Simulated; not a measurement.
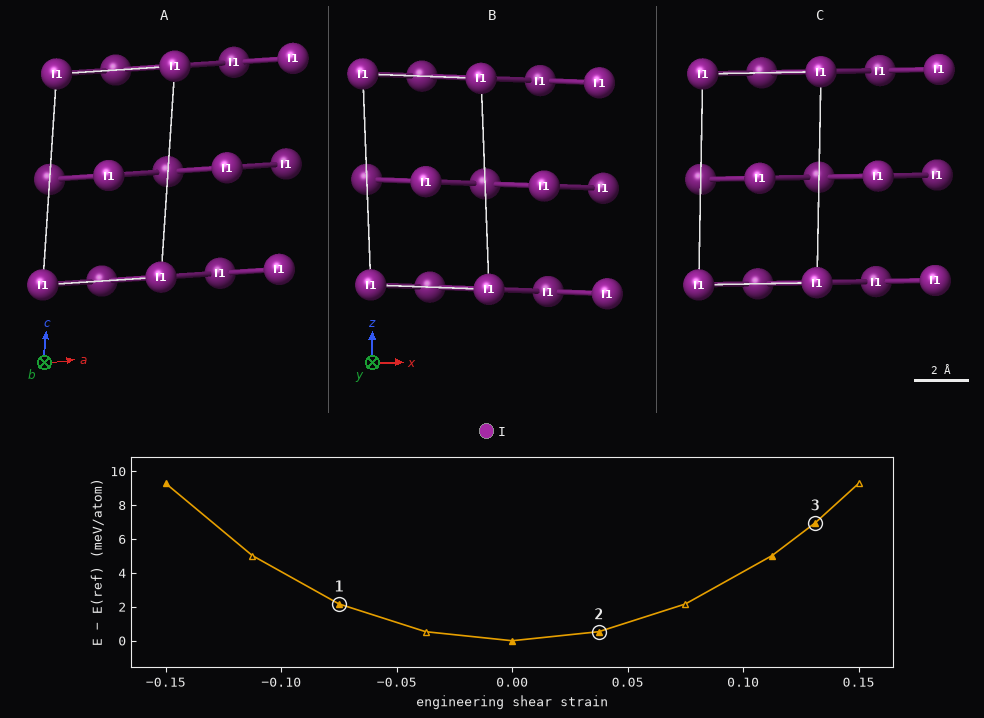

A scan of crystalline I (Fmmm): the cell is strained in shear in the xz plane, with the atoms kept at their fractional coordinates. x, y and z are the Cartesian axes of the input. The frames are shuffled; the numbered points of the plot belong to them. Hollow markers are points alike by symmetry, not computed again. Style: ball-and-stick. Shown: the conventional cell (4 times the calculation's cell), repeated 2 × 1 × 1 with one cell outlined, along the b axis. Lengths and directions refer to the drawn axes.

Theory: DFT LDA, scalar-relativistic, plane waves, PAW. (plane-wave cutoff 420 eV; k-point mesh 16 × 16 × 16; occupations gaussian; smearing width 0.15 eV; no spin polarisation). Energies (free energies at the smearing named) are counted from the cell as listed in its source, which wasn't relaxed.

Which frame belongs to which numbered point?

Answer. Point 1 is frame B (the strain −0.075, 2.2 meV/atom); 2 is frame C (the strain 0.0375, 0.5 meV/atom); 3 is frame A (the strain 0.1312, 7.0 meV/atom). Of the computed points the lowest is at the strain 0.00, 0.0 meV/atom. The end points stand at 9.3 meV/atom (−0.15) and 9.3 meV/atom (0.15). The unrelaxed reference is under a pressure of −2.3 GPa. The distortion takes the space group from Fmmm to C2/m. At the strain −0.15 the cell of the drawing goes a 4.384 → 4.397 Å, c 7.820 → 7.842 Å, β 90.0° → 98.6°.

Limits of the set-up: an odd number of electrons was run without spin polarisation, which fails if the electron would localise.

Time and hardware: 6 of the runs behind this (LDA single point) needed 8.3 to 16 s of wall time each (median 16 s), on one thread (processor not recorded). Launch command: `dft run input.yaml --threads 1 --pin off --max-ram 1228MiB --backend cpu --events-out ev --progress --plain --runs-dir out`. The program was a development build.
